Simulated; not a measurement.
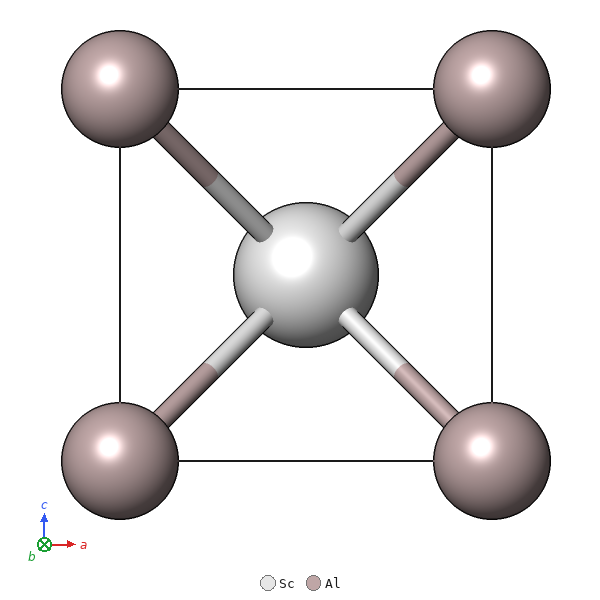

The figure gives a ball-and-stick picture of the atoms, viewed along the b axis. The lines enclose the conventional unit cell; boundary atoms appear with their images.

Cell parameters: a = 3.370 Å, b = 3.370 Å, c = 3.370 Å, α = 90.00°, β = 90.00°, γ = 90.00°.

The composition is ScAl.

**How many neighbours does Sc have, and of what kind?**

Each Sc has eight Al in a cubic arrangement at about 2.9 Å.

**How do the bonded atoms link up through the crystal?**

The bonds build a three-dimensional framework.

Starting structure: a structure listed in the Materials Project. Earlier steps of the study may have refined or changed the cell and positions. A calculation with the program used it as input.

Time and hardware: the PBE single point behind this (2 atoms in its input) needed 1.9 s (wall time) on one thread of Arm Neoverse V2, with a peak memory of 0.27 GiB. The host was shared, so the time is rough. The program was a development build.
